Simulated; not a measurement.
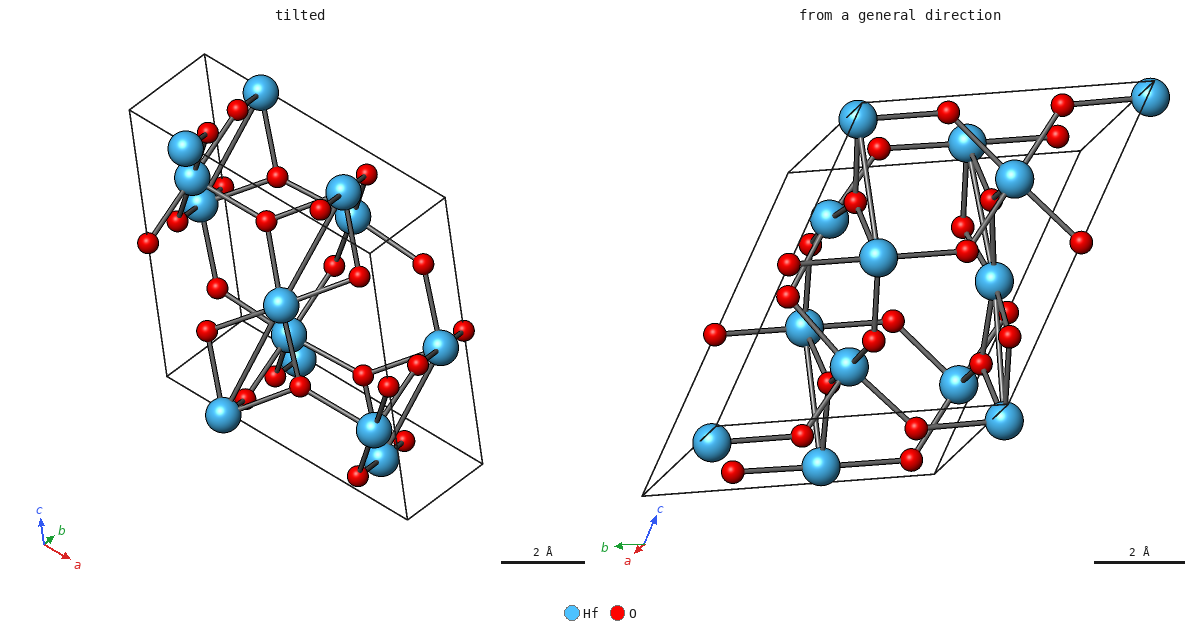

View slightly off an axis and from a general direction, drawn as a ball-and-stick model. Lines trace the edges of the supercell. The host is HfO₂, in a cell of 24 sites, and the cell carries a charge of +1.

Question: Name the defect and give its surroundings.

Answer: An oxygen vacancy. Around the empty site lie three Hf and one O at about 2.2 to 2.6 Å.

Setup: DFT PBEsol, scalar-relativistic, plane waves, PAW; a 420 eV plane-wave basis, 2×2×2 k-mesh, Gaussian smearing of 0.01 eV, collinear spins.

Question: Is there a net spin in the supercell?

Answer: Yes, a net moment of 1.0 μB per cell in this solution.

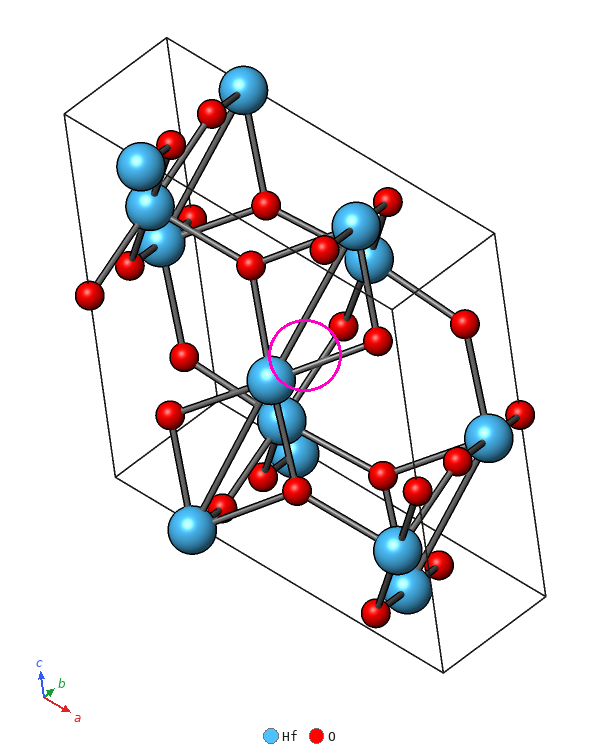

The same cell with a ring at the defect's site.

The atoms were relaxed in the host's cell with the program, DFT PBEsol, scalar-relativistic, plane waves, PAW.

Timing: the PBEsol relaxation behind this (23 atoms in its input) took 2 min of wall time on 4 threads of AMD EPYC 7R43 (Zen 3), with a peak memory of 1.7 GiB. The machine was shared, so the time is rough. The program was a development build.
